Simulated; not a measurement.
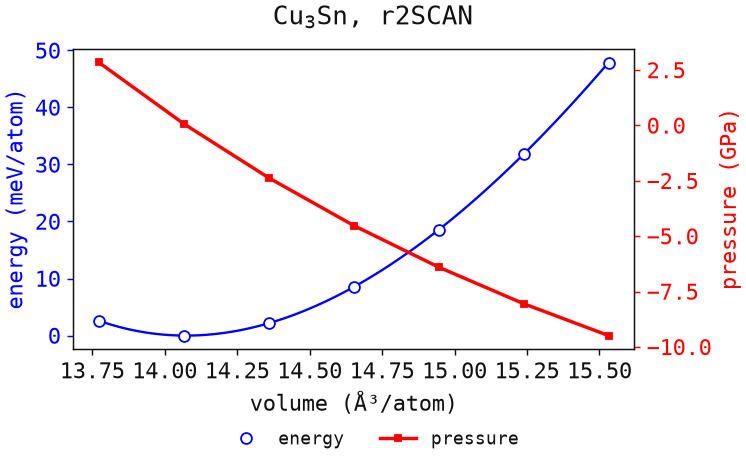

**Figure.** Energy and pressure against volume for Cu₃Sn, space group Fm-3m (No. 225).

A third-order Birch–Murnaghan fit gives V0 = 14.07 Å³/atom, B0 = 125 GPa and B′ = 5.2. The energy is 2.60 meV/atom at volume 13.77 Å³/atom and 47.87 meV/atom at 15.53 Å³/atom; the lowest computed point is at volume 14.07 Å³/atom (0.00 meV/atom), and no other minimum shows. The pressure falls from 2.84 GPa at volume 13.77 Å³/atom to −9.49 GPa at 15.53 Å³/atom, and changes sign near 14.07 Å³/atom.

How it was computed, with an electronic-structure code: all-electron LAPW DFT, no spin polarisation; energies at scaled volumes of the given cell, shape and fractions fixed, counted from the fit's minimum, third-order Birch-Murnaghan fit. Level: r2SCAN.

- k mesh: 8×8×8
- occupations: Fermi–Dirac
- smearing width: 0.05 eV
- potentials: all electron LAPW, scalar relativistic
- program settings: basis error eV/atom 0.002

Structure:
```cif
data_structure
_symmetry_space_group_name_H-M 'P 1'
_symmetry_Int_Tables_number 1
_cell_length_a 4.3601
_cell_length_b 4.3601
_cell_length_c 4.3601
_cell_angle_alpha 60.000
_cell_angle_beta 60.000
_cell_angle_gamma 60.000
_cell_volume 58.61
loop_
_atom_site_label
_atom_site_type_symbol
_atom_site_fract_x
_atom_site_fract_y
_atom_site_fract_z
_atom_site_occupancy
Sn1 Sn 0.00000 0.00000 0.00000 1
Cu1 Cu 0.25000 0.25000 0.25000 1
Cu2 Cu 0.75000 0.75000 0.75000 1
Cu3 Cu 0.50000 0.50000 0.50000 1
```

Time and hardware: the r2SCAN equation of state behind this (4 atoms in its input) needed 67 s (wall time) on 2 threads of Intel Xeon 6975P-C (Granite Rapids). The host was shared, and the program was a development build.
